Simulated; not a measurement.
System: Al₃Au.

Input file:

```
crystal:
  lattice:
    - [-2.025333, 2.025333, 4.0566]
    - [2.025333, -2.025333, 4.0566]
    - [2.025333, 2.025333, -4.0566]
  atoms:
    - { symbol: Au, position: [0.0, 0.0, 0.0] }
    - { symbol: Al, position: [0.5, 0.5, 0.0] }
    - { symbol: Al, position: [0.25, 0.75, 0.5] }
    - { symbol: Al, position: [0.75, 0.25, 0.5] }
hamiltonian:
  xc: pbe
  pseudopotentials: { kind: paw }
kpoints:
  mp_grid: { grid: [5, 5, 5] }
  band_path:
    path:
      - [[0.0, 0.0, 0.0], [0.0, 0.0, 0.5], [-0.1246345671, 0.1246345671, 0.5], [-0.3123172836, 0.3123172836, 0.3123172836], [0.0, 0.0, 0.0], [0.5, 0.5, -0.5], [0.3123172836, 0.6876827164, -0.3123172836], [0.0, 0.5, 0.0], [0.25, 0.25, 0.25], [0.5, 0.5, -0.1246345671], [0.5, 0.5, -0.5]]
      - [[0.0, 0.0, 0.5], [0.25, 0.25, 0.25]]
    npoints: 14
scf:
  occupations: { method: fermi_dirac, width: 0.05 }
  n_extra_bands: 10
output:
  forces: true
  stress: true
  eigenvalues: true
  fatbands: false
  write_density: true
  write_potential: true
  elf: true
  volumetric_format: npy
```

Command:

```sh
dft run input.yaml --threads 2 --pin off --max-ram 5632MiB --backend cpu --events-out ev --progress --plain --runs-dir out
```

Below, planes, directions and counts refer to the conventional cell (a = 4.05 Å, b = 4.05 Å, c = 8.11 Å, α = 90.00°, β = 90.00°, γ = 90.00°).

Space group I4/mmm; a cell that goes back to a database of computed crystals (as listed there, or changed since), not necessarily the ambient phase.

Level of theory: Kohn-Sham DFT of a periodic cell, PBE, built-in PAW.

> What can the converged valence pseudo-density and electron localisation function tell about the bonding?

Al–Au (2.87 Å): ρ is about 0.26 e/Å³ halfway; the ELF is about 0.40 at the midpoint.
Al–Al (2.87 Å): ρ is about 0.2 e/Å³ halfway; the ELF peaks at about 0.65 between the atoms.

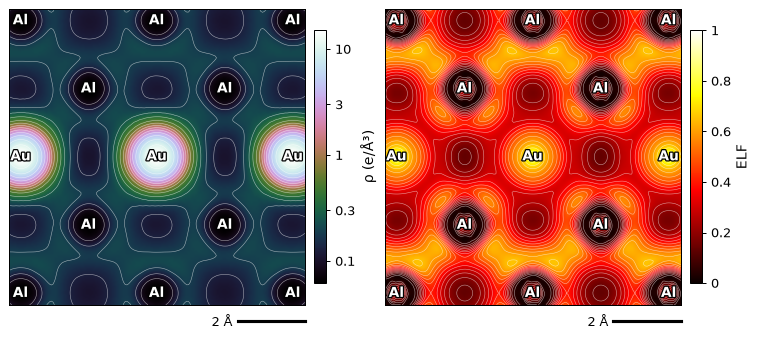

Computed valence pseudo-density and electron localisation function on the (100) plane of the conventional cell, in this order. 

The density is the valence pseudo-density of a PAW calculation; it isn't the true density close to the nuclei.

Time and hardware: the PBE band structure behind this (4 atoms in its input) took 3.6 s on 2 threads of Arm Neoverse V2, with a peak memory of 0.38 GiB. The host was shared, so the time is rough. The program was a development build.
